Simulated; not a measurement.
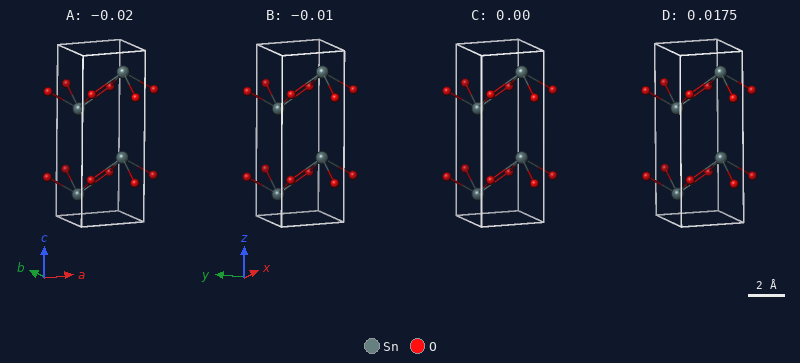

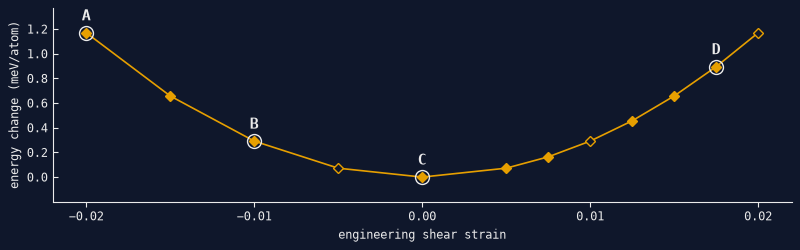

Energy scan for a crystal of SnO (Cmce), in which the cell is strained in shear in the yz plane, with the atoms kept at their fractional coordinates. x, y and z are the Cartesian axes of the input. The lettered frames are marked on the plot. Hollow markers are points alike by symmetry, not computed again. A ball-and-stick model of the cell of the calculation, seen slightly off an axis.

Theory: DFT r2SCAN, scalar-relativistic, plane waves, PAW. Set-up: plane-wave cutoff 500 eV; k-point mesh 10 × 10 × 4; occupations gaussian; smearing width 0.03 eV; no spin polarisation. Energies (free energies at the smearing named) are counted from the relaxed crystal.

**Describe the profile.**

Of the computed points the lowest is at the strain 0.00, 0.00 meV/atom. At the ends of the scan the energy is 1.17 meV/atom (−0.02) and 1.17 meV/atom (0.02). The curvature at zero strain, (1/V) d²E/dε², is about 52 GPa; it is C₄₄ with clamped ions. The distortion takes the space group from Cmce to C2/m. At the strain −0.02 the cell of the drawing goes α 90.0° → 90.8°, β 90.0° → 89.2°.

Limits of the set-up: without a dispersion correction the spacing of layers or molecules that only dispersion holds together is unreliable.

Run times: 9 of the runs behind this (r2SCAN single point; inputs of 8 atoms) needed 30 to 59 s of wall time each (median 43 s), on 2 threads of virtual AMD Turin (Zen 5). Launch command: `dft run input.yaml --threads 2 --pin off --max-ram 5120MiB --backend cpu --events-out ev --progress --plain --runs-dir out`. The hosts were shared with other jobs. The program was a development build.
